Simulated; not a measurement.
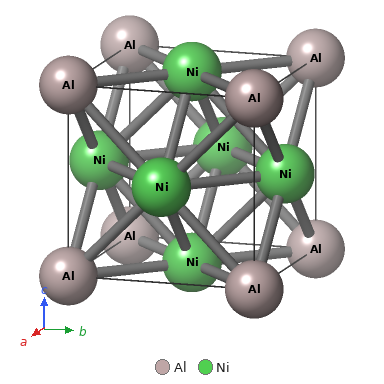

System: AlNi₃, space group Pm-3m (No. 221). The picture shows the cell.

The given structure:
```xyz
4
Lattice="3.5667 0.0000 0.0000 0.0000 3.5667 0.0000 0.0000 0.0000 3.5667" Properties=species:S:1:pos:R:3 pbc="T T T"
Al    0.0000    0.0000    0.0000
Ni    0.0000    1.7833    1.7833
Ni    1.7833    0.0000    1.7833
Ni    1.7833    1.7833    0.0000
```

Calculation: energy, stress and cell of a relaxed crystal along a series of strains, atoms and what the cell freedom names relaxed within the symmetry; stress is positive in compression; plane waves with PAW datasets, Γ-centred k mesh; energies extrapolated to zero smearing. Level: PBE, collinear spin.

wave cutoff 420 eV; k mesh 14×14×14; occupations Gaussian; smearing width 0.1 eV; strain kind uniaxial along a; cell freedom lengths b and c free, angles held.

Describe the result: the energy change, stress xx and volume change against strain. The strain takes the values −3, −2, −1, 0, 1, 2, 3 %.

The energy rises on both sides of the starting structure, which is therefore the lowest of these points. The energy change is 4.14 meV/atom at strain −3 % and 4.47 meV/atom at 3 %; the lowest computed point is at strain 0 % (0.00 meV/atom), in a single well. The stress xx falls from 3.56 GPa at strain −3 % to −4.26 GPa at 3 %, and changes sign near 0 %. The volume change rises from −0.60 % at strain −3 % to 0.84 % at 3 %.

```tsv
strain (%)	energy change (meV/atom)	stress xx (GPa)	volume change (%)
-3	4.14	3.56	-0.60
-2	1.87	2.51	-0.44
-1	0.46	1.28	-0.22
0	0.00	0.01	0.00
1	0.48	-1.36	0.26
2	1.96	-2.78	0.54
3	4.47	-4.26	0.84
```

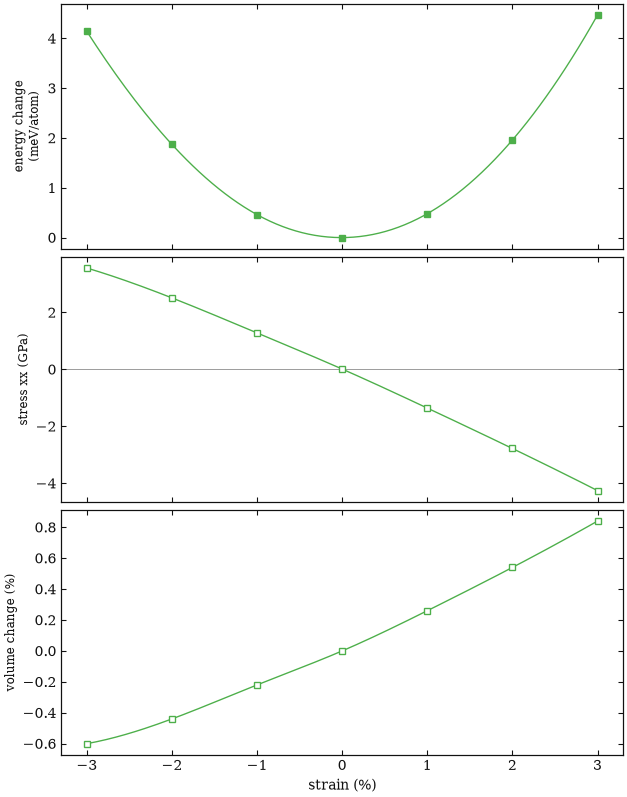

Wall time of the runs with 4 atoms in the input: PBE single point, 21 s; PBE cell relaxation (6 runs), 2.5 to 4.1 min each. They ran on one thread of virtual AMD Turin (Zen 5). Launch command: `dft run input.yaml --threads 1 --pin off --max-ram 2560MiB --backend cpu --events-out ev --progress --plain --runs-dir out`. This isn't a like-for-like benchmark. The hosts were shared, so the times are rough. The program was a development build.
